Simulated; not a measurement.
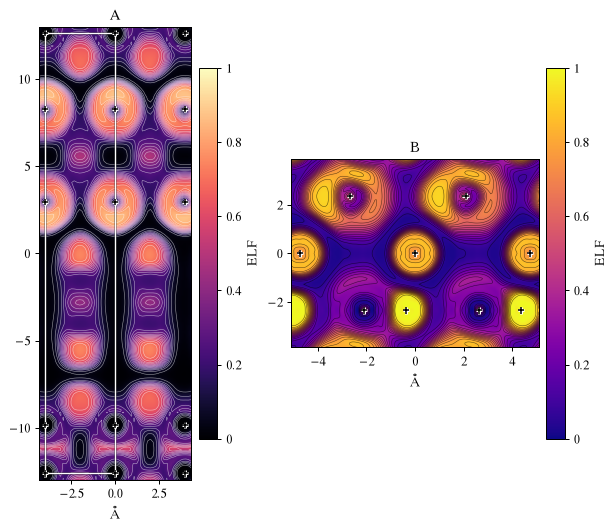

The ELF of 2 systems, each on a plane through atoms (crosses mark nuclei in the plane).

Computed with DFT, PBE with spin-orbit coupling, plane waves, PAW.

System 1: CaGaSiH, the (110) plane of the conventional cell. Space group P3m1; started from the measured structure prototype, which need not be the ambient phase.

```
CELL_PARAMETERS angstrom
4.06798 0.00000 0.00000
-2.03399 3.52297 0.00000
0.00000 0.00000 4.75086
ATOMIC_POSITIONS crystal
Ca 0.33333 0.66667 0.99974
Ga 0.00000 0.00000 0.55697
Si 0.66667 0.33333 0.43751
H 0.00000 0.00000 0.92128
```

System 2: InSe, the (100) plane of the conventional cell. Space group R3m; started from the measured structure prototype, which need not be the ambient phase; computed pressure about 2 GPa in this cell.

Q: Which map belongs to which system?

A: Panel A is system 2, InSe: the plane holds In and Se. In–In (2.79 Å): the ELF reaches about 0.55 near the midpoint. Panel B is system 1, CaGaSiH: the plane holds Ca, Ga, Si and H. Ga–H (1.73 Å): the ELF climbs to about 1 towards the hydrogen.

Of two timed runs behind this (inputs of 4 atoms), the shorter took 78 s of wall time and the longer 3.4 min, on 2 threads of Arm Neoverse N1 (where recorded). Launch command: `dft run input.yaml --threads 2 --pin off --max-ram 2211MiB --backend cpu --events-out ev --progress --plain --runs-dir out`. Some hosts were shared with other jobs. The program was a development build.
